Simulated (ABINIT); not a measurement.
## Run report: C, geometry relaxation (part 2 of 2)

Continued. System: C (Fd-3m, 2 atoms in the cell). Method: Kohn-Sham DFT of a periodic cell, PBEsol, PseudoDojo NC SR PBEsol v0.4.1 standard, no spin polarisation (ABINIT 10.8.3); cutoff 1115.67 eV, 10×10×10 k-mesh, fermi-dirac of 0.05 eV. The structure derives from an entry of the Crystallography Open Database.

The program's output, continued:
```
 Difference of energy with previous step (new-old):
           Absolute (Ha)=-2.36096E-05
           Relative     =-1.96612E-06

--- Iteration: ( 3/50) Internal Cycle: (1/1)
--------------------------------------------------------------------------------

---SELF-CONSISTENT-FIELD CONVERGENCE--------------------------------------------

--- !BeginCycle
iteration_state: {dtset: 1, itime: 3, icycle: 1, }
solver: {iscf: 7, nstep: 80, nline: 4, wfoptalg: 0, }
tolerances: {tolvrs: 1.00E-12, }
...

     iter   Etot(hartree)      deltaE(h)  residm     vres2
 ETOT  1  -12.008254303730    -1.201E+01 1.064E-08 1.280E-02
 ETOT  2  -12.008255756038    -1.452E-06 6.598E-09 1.024E-04
 ETOT  3  -12.008255761474    -5.436E-09 2.310E-09 3.800E-06
 ETOT  4  -12.008255761694    -2.193E-10 1.772E-10 4.666E-09
 ETOT  5  -12.008255761694    -1.936E-13 5.981E-12 6.072E-12
 ETOT  6  -12.008255761694    -1.954E-14 4.685E-13 7.465E-15

 At SCF step    6       vres2   =  7.46E-15 < tolvrs=  1.00E-12 =>converged.

 Cartesian components of stress tensor (hartree/bohr^3)
  sigma(1 1)=  2.40140759E-07  sigma(3 2)=  0.00000000E+00
  sigma(2 2)=  2.40140759E-07  sigma(3 1)=  0.00000000E+00
  sigma(3 3)=  2.40140759E-07  sigma(2 1)=  0.00000000E+00

--- !ResultsGS
iteration_state: {dtset: 1, itime: 3, icycle: 1, }
comment   : Summary of ground state results
lattice_vectors:
- [  0.0000000,   3.3624130,   3.3624130, ]
- [  3.3624130,   0.0000000,   3.3624130, ]
- [  3.3624130,   3.3624130,   0.0000000, ]
lattice_lengths: [   4.75517,    4.75517,    4.75517, ]
lattice_angles: [ 60.000,  60.000,  60.000, ] # degrees, (23, 13, 12)
lattice_volume:   7.6029681E+01
convergence: {deltae: -1.954E-14, res2:  7.465E-15, residm:  4.685E-13, diffor: null, }
etotal    :  -1.20082558E+01
entropy   :   0.00000000E+00
fermie    :   4.36904826E-01
cartesian_stress_tensor: # hartree/bohr^3
- [  2.40140759E-07,   0.00000000E+00,   0.00000000E+00, ]
- [  0.00000000E+00,   2.40140759E-07,   0.00000000E+00, ]
- [  0.00000000E+00,   0.00000000E+00,   2.40140759E-07, ]
pressure_GPa:  -7.0652E-03
xred      :
- [  7.5000E-01,   7.5000E-01,   7.5000E-01,  C]
- [  5.0000E-01,   5.0000E-01,   5.0000E-01,  C]
cartesian_forces: # hartree/bohr
- [ -0.00000000E+00,  -0.00000000E+00,  -0.00000000E+00, ]
- [ -0.00000000E+00,  -0.00000000E+00,  -0.00000000E+00, ]
force_length_stats: {min:   0.00000000E+00, max:   0.00000000E+00, mean:   0.00000000E+00, }
...

 Integrated electronic density in atomic spheres:
 ------------------------------------------------
 Atom  Sphere_radius  Integrated_density
    1        2.00000          4.68727514
    2        2.00000          4.73361612

---OUTPUT-----------------------------------------------------------------------

 Cartesian coordinates (xcart) [bohr]
  5.04361952253091E+00  5.04361952253091E+00  5.04361952253091E+00
  3.36241301502060E+00  3.36241301502060E+00  3.36241301502061E+00
 Reduced coordinates (xred)
  7.50000000000000E-01  7.50000000000000E-01  7.50000000000000E-01
  5.00000000000000E-01  5.00000000000000E-01  5.00000000000000E-01
 Cartesian forces (fcart) [Ha/bohr]; max,rms= 0.00000E+00 0.00000E+00 (free atoms)
 -0.00000000000000E+00 -0.00000000000000E+00 -0.00000000000000E+00
 -0.00000000000000E+00 -0.00000000000000E+00 -0.00000000000000E+00
 Gradient of E wrt nuclear positions in reduced coordinates (gred)
  0.00000000000000E+00  0.00000000000000E+00  0.00000000000000E+00
  0.00000000000000E+00  0.00000000000000E+00  0.00000000000000E+00
 Scale of Primitive Cell (acell) [bohr]
  4.75517008814195E+00  4.75517008814195E+00  4.75517008814195E+00
 Real space primitive translations (rprimd) [bohr]
  0.00000000000000E+00  3.36241301502060E+00  3.36241301502060E+00
  3.36241301502060E+00  0.00000000000000E+00  3.36241301502060E+00
  3.36241301502060E+00  3.36241301502060E+00  0.00000000000000E+00
 Unitary Cell Volume (ucvol) [Bohr^3]=  7.60296812588124E+01
 Angles (23,13,12)= [degrees]
  6.00000000000000E+01  6.00000000000000E+01  6.00000000000000E+01
 Lengths [Bohr]
  4.75517008814195E+00  4.75517008814195E+00  4.75517008814195E+00
 Stress tensor in cartesian coordinates (strten) [Ha/bohr^3]
  2.40140758675858E-07  0.00000000000000E+00  0.00000000000000E+00
  0.00000000000000E+00  2.40140758670654E-07  0.00000000000000E+00
  0.00000000000000E+00  0.00000000000000E+00  2.40140758677593E-07
 Total energy (etotal) [Ha]= -1.20082557616938E+01

 Difference of energy with previous step (new-old):
           Absolute (Ha)=-3.56254E-06
           Relative     =-2.96674E-07

--- Iteration: ( 4/50) Internal Cycle: (1/1)
--------------------------------------------------------------------------------

---SELF-CONSISTENT-FIELD CONVERGENCE--------------------------------------------

--- !BeginCycle
iteration_state: {dtset: 1, itime: 4, icycle: 1, }
solver: {iscf: 7, nstep: 80, nline: 4, wfoptalg: 0, }
tolerances: {tolvrs: 1.00E-12, }
...

     iter   Etot(hartree)      deltaE(h)  residm     vres2
 ETOT  1  -12.008255761771    -1.201E+01 4.050E-13 5.065E-07
 ETOT  2  -12.008255761828    -5.753E-11 2.651E-13 4.062E-09
 ETOT  3  -12.008255761829    -1.741E-13 9.112E-14 1.505E-10
 ETOT  4  -12.008255761829    -5.329E-15 6.987E-15 1.842E-13

 At SCF step    4       vres2   =  1.84E-13 < tolvrs=  1.00E-12 =>converged.

 Cartesian components of stress tensor (hartree/bohr^3)
  sigma(1 1)=  5.59055857E-11  sigma(3 2)=  0.00000000E+00
  sigma(2 2)=  5.59055875E-11  sigma(3 1)=  0.00000000E+00
  sigma(3 3)=  5.59055788E-11  sigma(2 1)=  0.00000000E+00

--- !ResultsGS
iteration_state: {dtset: 1, itime: 4, icycle: 1, }
comment   : Summary of ground state results
lattice_vectors:
- [  0.0000000,   3.3623954,   3.3623954, ]
- [  3.3623954,   0.0000000,   3.3623954, ]
- [  3.3623954,   3.3623954,   0.0000000, ]
lattice_lengths: [   4.75515,    4.75515,    4.75515, ]
lattice_angles: [ 60.000,  60.000,  60.000, ] # degrees, (23, 13, 12)
lattice_volume:   7.6028489E+01
convergence: {deltae: -5.329E-15, res2:  1.842E-13, residm:  6.987E-15, diffor: null, }
etotal    :  -1.20082558E+01
entropy   :   0.00000000E+00
fermie    :   4.36915574E-01
cartesian_stress_tensor: # hartree/bohr^3
- [  5.59055857E-11,   0.00000000E+00,   0.00000000E+00, ]
- [  0.00000000E+00,   5.59055875E-11,   0.00000000E+00, ]
- [  0.00000000E+00,   0.00000000E+00,   5.59055788E-11, ]
pressure_GPa:  -1.6448E-06
xred      :
- [  7.5000E-01,   7.5000E-01,   7.5000E-01,  C]
- [  5.0000E-01,   5.0000E-01,   5.0000E-01,  C]
cartesian_forces: # hartree/bohr
- [ -0.00000000E+00,  -0.00000000E+00,  -0.00000000E+00, ]
- [ -0.00000000E+00,  -0.00000000E+00,  -0.00000000E+00, ]
force_length_stats: {min:   0.00000000E+00, max:   0.00000000E+00, mean:   0.00000000E+00, }
...

 Integrated electronic density in atomic spheres:
 ------------------------------------------------
 Atom  Sphere_radius  Integrated_density
    1        2.00000          4.68727297
    2        2.00000          4.73361391

---OUTPUT-----------------------------------------------------------------------

 Cartesian coordinates (xcart) [bohr]
  5.04359316821633E+00  5.04359316821633E+00  5.04359316821633E+00
  3.36239544547755E+00  3.36239544547755E+00  3.36239544547755E+00
 Reduced coordinates (xred)
  7.50000000000000E-01  7.50000000000000E-01  7.50000000000000E-01
  5.00000000000000E-01  5.00000000000000E-01  5.00000000000000E-01
 Cartesian forces (fcart) [Ha/bohr]; max,rms= 0.00000E+00 0.00000E+00 (free atoms)
 -0.00000000000000E+00 -0.00000000000000E+00 -0.00000000000000E+00
 -0.00000000000000E+00 -0.00000000000000E+00 -0.00000000000000E+00
 Gradient of E wrt nuclear positions in reduced coordinates (gred)
  0.00000000000000E+00  0.00000000000000E+00  0.00000000000000E+00
  0.00000000000000E+00  0.00000000000000E+00  0.00000000000000E+00
 Scale of Primitive Cell (acell) [bohr]
  4.75514524105588E+00  4.75514524105588E+00  4.75514524105588E+00
 Real space primitive translations (rprimd) [bohr]
  0.00000000000000E+00  3.36239544547755E+00  3.36239544547755E+00
  3.36239544547755E+00  0.00000000000000E+00  3.36239544547755E+00
  3.36239544547755E+00  3.36239544547755E+00  0.00000000000000E+00
 Unitary Cell Volume (ucvol) [Bohr^3]=  7.60284894363574E+01
 Angles (23,13,12)= [degrees]
  6.00000000000000E+01  6.00000000000000E+01  6.00000000000000E+01
 Lengths [Bohr]
  4.75514524105588E+00  4.75514524105588E+00  4.75514524105588E+00
 Stress tensor in cartesian coordinates (strten) [Ha/bohr^3]
  5.59055857163315E-11  0.00000000000000E+00  0.00000000000000E+00
  0.00000000000000E+00  5.59055874510550E-11  0.00000000000000E+00
  0.00000000000000E+00  0.00000000000000E+00  5.59055787774376E-11
 Total energy (etotal) [Ha]= -1.20082557618286E+01

 Difference of energy with previous step (new-old):
           Absolute (Ha)=-1.34733E-10
           Relative     =-1.12200E-11

 At Broyd/MD step   4, gradients are converged :
  max grad (force/stress) = 5.5906E-09 < tolmxf= 2.0000E-05 ha/bohr (free atoms)

================================================================================

 ----iterations are completed or convergence reached----

 Mean square residual over all n,k,spin=   38.084E-17; max=  69.869E-16
 reduced coordinates (array xred) for    2 atoms
       0.750000000000      0.750000000000      0.750000000000
       0.500000000000      0.500000000000      0.500000000000
 rms dE/dt=  0.0000E+00; max dE/dt=  0.0000E+00; dE/dt below (all hartree)
    1       0.000000000000      0.000000000000      0.000000000000
    2       0.000000000000      0.000000000000      0.000000000000

 cartesian coordinates (angstrom) at end:
    1      2.66895456387549     2.66895456387549     2.66895456387549
    2      1.77930304258366     1.77930304258366     1.77930304258366

 cartesian forces (hartree/bohr) at end:
    1     -0.00000000000000    -0.00000000000000    -0.00000000000000
    2     -0.00000000000000    -0.00000000000000    -0.00000000000000
 frms,max,avg= 0.0000000E+00 0.0000000E+00   0.000E+00  0.000E+00  0.000E+00 h/b

 cartesian forces (eV/Angstrom) at end:
    1     -0.00000000000000    -0.00000000000000    -0.00000000000000
    2     -0.00000000000000    -0.00000000000000    -0.00000000000000
 frms,max,avg= 0.0000000E+00 0.0000000E+00   0.000E+00  0.000E+00  0.000E+00 e/A
 length scales=  4.755145241056  4.755145241056  4.755145241056 bohr
              =  2.516314494394  2.516314494394  2.516314494394 angstroms
 Fermi (or HOMO) energy (hartree) =   0.43692   Average Vxc (hartree)=  -0.50247
 Eigenvalues (hartree) for nkpt=  47  k points:
 kpt#   1, nband=  8, wtk=  0.00100, kpt=  0.0000  0.0000  0.0000 (reduced coord)
  -0.41426    0.38111    0.38111    0.38111    0.58627    0.58627    0.58627    0.87738
      occupation numbers for kpt#   1
   2.00000    2.00000    2.00000    2.00000    0.00000    0.00000    0.00000    0.00000
 prteigrs : prtvol=0 or 1, do not print more k-points.

--- !EnergyTerms
iteration_state     : {dtset: 1, itime: 4, icycle: 1, }
comment             : Components of total free energy in Hartree
kinetic             :  8.46713904642435E+00
hartree             :  9.44281487748970E-01
xc                  : -4.31411519793257E+00
Ewald energy        : -1.28165723074295E+01
psp_core            :  9.15255309847650E-01
local_psp           : -4.61861581073786E+00
non_local_psp       : -5.85628289749651E-01
internal            : -1.20082557618286E+01
'-kT*entropy'       :  6.26635405992690E-16
total_energy        : -1.20082557618286E+01
total_energy_eV     : -3.26761285675644E+02
band_energy         :  3.83892958620345E-01
...

 Cartesian components of stress tensor (hartree/bohr^3)
  sigma(1 1)=  5.59055857E-11  sigma(3 2)=  0.00000000E+00
  sigma(2 2)=  5.59055875E-11  sigma(3 1)=  0.00000000E+00
  sigma(3 3)=  5.59055788E-11  sigma(2 1)=  0.00000000E+00

-Cartesian components of stress tensor (GPa)         [Pressure= -1.6448E-06 GPa]
- sigma(1 1)=  1.64479912E-06  sigma(3 2)=  0.00000000E+00
- sigma(2 2)=  1.64479917E-06  sigma(3 1)=  0.00000000E+00
- sigma(3 3)=  1.64479891E-06  sigma(2 1)=  0.00000000E+00

== END DATASET(S) ==============================================================
================================================================================

 -outvars: echo values of variables after computation  --------
            acell      4.7551452411E+00  4.7551452411E+00  4.7551452411E+00 Bohr
           etotal     -1.2008255762E+01
            fcart     -0.0000000000E+00 -0.0000000000E+00 -0.0000000000E+00
                      -0.0000000000E+00 -0.0000000000E+00 -0.0000000000E+00
            rprim      0.0000000000E+00  7.0710678119E-01  7.0710678119E-01
                       7.0710678119E-01  0.0000000000E+00  7.0710678119E-01
                       7.0710678119E-01  7.0710678119E-01  0.0000000000E+00
           strten      5.5905585716E-11  5.5905587451E-11  5.5905578777E-11
                       0.0000000000E+00  0.0000000000E+00  0.0000000000E+00
           xangst      2.6689545639E+00  2.6689545639E+00  2.6689545639E+00
                       1.7793030426E+00  1.7793030426E+00  1.7793030426E+00
             xred      7.5000000000E-01  7.5000000000E-01  7.5000000000E-01
                       5.0000000000E-01  5.0000000000E-01  5.0000000000E-01
 Calculation completed.
```

Trajectory as extended XYZ (Å, eV, eV/Å), 4 frames, from step=0 to step=3:
```
2
Lattice="0.0000 1.7834 1.7834 1.7834 0.0000 1.7834 1.7834 1.7834 0.0000" Properties=species:S:1:pos:R:3:forces:R:3 step=0 energy=-326.76055
C     2.6751    2.6751    2.6751    0.0000   0.0000   0.0000
C     1.7834    1.7834    1.7834    0.0000   0.0000   0.0000
2
Lattice="0.0000 1.7778 1.7778 1.7778 0.0000 1.7778 1.7778 1.7778 0.0000" Properties=species:S:1:pos:R:3:forces:R:3 step=1 energy=-326.76119
C     2.6668    2.6668    2.6668    0.0000   0.0000   0.0000
C     1.7778    1.7778    1.7778    0.0000   0.0000   0.0000
2
Lattice="0.0000 1.7793 1.7793 1.7793 0.0000 1.7793 1.7793 1.7793 0.0000" Properties=species:S:1:pos:R:3:forces:R:3 step=2 energy=-326.76129
C     2.6690    2.6690    2.6690    0.0000   0.0000   0.0000
C     1.7793    1.7793    1.7793    0.0000   0.0000   0.0000
2
Lattice="0.0000 1.7793 1.7793 1.7793 0.0000 1.7793 1.7793 1.7793 0.0000" Properties=species:S:1:pos:R:3:forces:R:3 step=3 energy=-326.76129
C     2.6690    2.6690    2.6690    0.0000   0.0000   0.0000
C     1.7793    1.7793    1.7793    0.0000   0.0000   0.0000
```

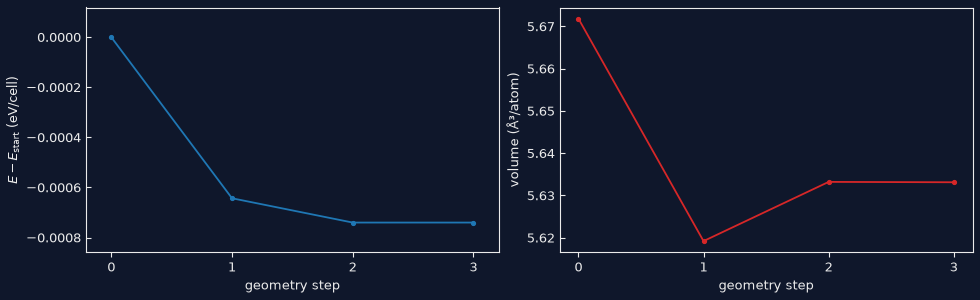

*Progress of the relaxation, step by step (steps are counted from 0).*

The atoms keep their places relative to the cell (all moves are under 0.005 Å). Cell: a = b = c 3.567 → 3.559 Å (−0.2 %). Volume −0.7 %. The space group stays Fd-3m (No. 227). After 3 geometry steps the energy has fallen by 0.7 meV per cell of the calculation. All forces vanish by symmetry, so only the cell relaxes.

The run was set up as follows.

Input file:
```
# Pseudopotentials
pp_dirpath "./"
pseudos "C.upf"

# Structure
acell 3*1.0
rprim
     0.0000000000     3.3700808789     3.3700808789
     3.3700808789     0.0000000000     3.3700808789
     3.3700808789     3.3700808789     0.0000000000
ntypat 1
znucl 6
natom 2
typat 1 1
chkprim 0
chksymtnons 0
tolsym 1.0e-6
xred
            3/4            3/4            3/4
            1/2            1/2            1/2

# Plane-wave basis
ecut 41.0
ecutsm 0.5

# k points
kptopt 1
ngkpt 10 10 10
nshiftk 1
shiftk 0.0 0.0 0.0

# Exchange and correlation
ixc -116133

# Bands and occupations
nband 8
occopt 3
tsmear 0.05 eV

# SCF cycle
nstep 80
tolvrs 1.0e-12

# Output
iomode 3
prteig 0
prtebands 0
prtwf 0
prtden 0

# Relaxation
ionmov 2
optcell 2
ntime 50
tolmxf 2.0e-5
dilatmx 1.08
```

Run as:
```bash
mpirun --bind-to none -np 4 abinit run.abi > log 2>&1
```

Summary:

```json
{"quantity": "outcome", "value": "converged"}
{"quantity": "space group (tolerance 0.01 Å)", "value": "Fd-3m (227)"}
{"quantity": "electrons treated", "value": "8"}
{"quantity": "free energy", "value": "−326.7613 eV"}
{"quantity": "Fermi energy", "value": "11.889 eV"}
{"quantity": "gap on the k-point mesh", "value": "4.09 eV"}
{"quantity": "pressure", "value": "0.00 GPa"}
{"quantity": "final volume", "value": "11.27 Å³"}
{"quantity": "largest force (length of the vector) at the end", "value": "under 0.001 eV/Å"}
{"quantity": "final cell", "value": "a = 2.516 Å, b = 2.516 Å, c = 2.516 Å, α = 60.00°, β = 60.00°, γ = 60.00°"}
{"quantity": "hardware", "value": "4 threads of Arm Neoverse V2, 24 GiB of memory available, shared host"}
```
